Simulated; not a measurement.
Consider ScTaPb$_{2}$O$_{6}$.

Space group Fm-3m. Spin-orbit coupling, left out here, splits and shifts the levels of such heavy elements, by tenths of an eV up to several eV. The cell comes from a database of computed structures, not from a measurement.

```
Sc Ta Pb O
1.0
     8.21051    0.00000    0.00000
     0.00000    8.21051    0.00000
     0.00000    0.00000    8.21051
Sc Ta Pb O
4 4 8 24
Cartesian
  0.0000 0.0000 0.0000
  4.1053 4.1053 0.0000
  4.1053 0.0000 4.1053
  0.0000 4.1053 4.1053
  4.1053 0.0000 0.0000
  0.0000 4.1053 0.0000
  0.0000 0.0000 4.1053
  4.1053 4.1053 4.1053
  2.0526 2.0526 2.0526
  6.1579 6.1579 2.0526
  6.1579 2.0526 6.1579
  2.0526 6.1579 6.1579
  6.1579 2.0526 2.0526
  2.0526 6.1579 2.0526
  2.0526 2.0526 6.1579
  6.1579 6.1579 6.1579
  0.0000 0.0000 2.1034
  4.1053 4.1053 2.1034
  4.1053 0.0000 6.2086
  0.0000 4.1053 6.2086
  4.1053 0.0000 2.0019
  0.0000 4.1053 2.0019
  0.0000 0.0000 6.1071
  4.1053 4.1053 6.1071
  4.1053 2.0019 0.0000
  0.0000 6.1071 0.0000
  0.0000 2.0019 4.1053
  4.1053 6.1071 4.1053
  0.0000 2.1034 0.0000
  4.1053 6.2086 0.0000
  4.1053 2.1034 4.1053
  0.0000 6.2086 4.1053
  6.1071 0.0000 0.0000
  2.0019 4.1053 0.0000
  2.0019 0.0000 4.1053
  6.1071 4.1053 4.1053
  2.1034 0.0000 0.0000
  6.2086 4.1053 0.0000
  6.2086 0.0000 4.1053
  2.1034 4.1053 4.1053
```

Method: DFT PBE, scalar-relativistic, plane waves, PAW.

Which states lie at the band edges, or at the Fermi level if it is a metal?

It is gapped, with a Kohn–Sham gap of 2.6 eV at the computed k-points.
- The top of the valence band: O 2p (95 %) by Löwdin projection on a minimal orbital set; in space O about 95 %, Pb little, Ta little and Sc little.
- The bottom of the conduction band: Pb 6p (70 %), O 2s (10 %) and O 2p (10 %) by Löwdin projection on a minimal orbital set; in space Pb about 55 %, O about 40 %, Ta little and Sc little.

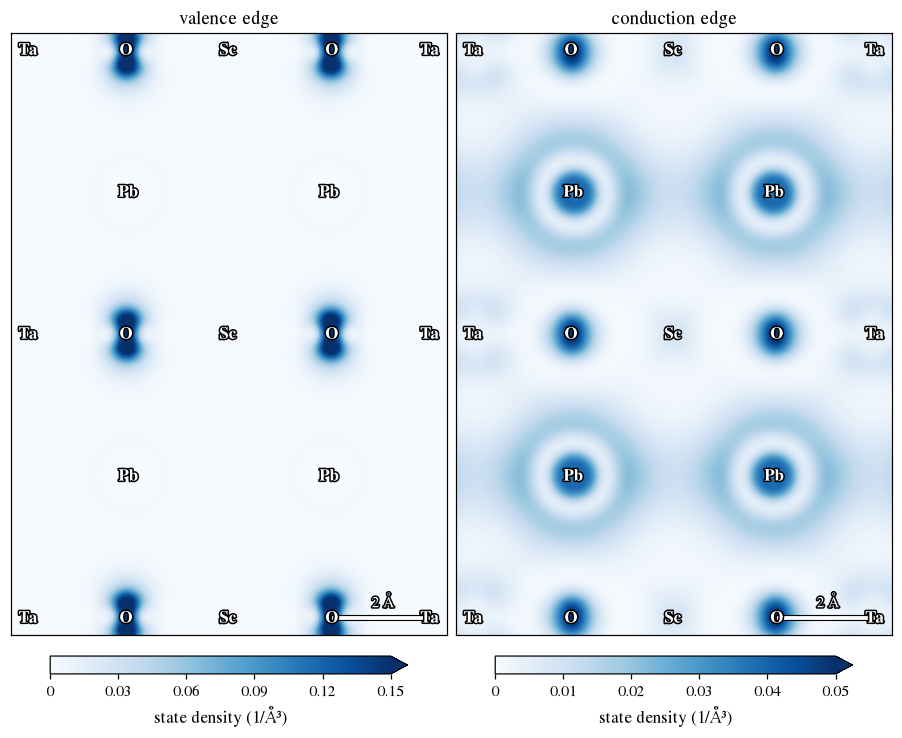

Computed densities of these states (windows −0.6 to 0.0 eV and +2.6 to +3.2 eV about the valence-band maximum) on the (011) plane of the conventional cell.

In a PAW calculation such maps are meaningful between the atoms, not at the nuclei.

Cost: of two timed runs behind this (inputs of 10 atoms), the shorter took 11 s of wall time and the longer 2 min, on 2 threads of AMD EPYC (Zen 3). Launch command: `dft run input.yaml --threads 2 --pin off --max-ram 4096MiB --backend cpu --events-out ev --progress --plain --runs-dir out`. The hosts were shared, and the program was a development build.
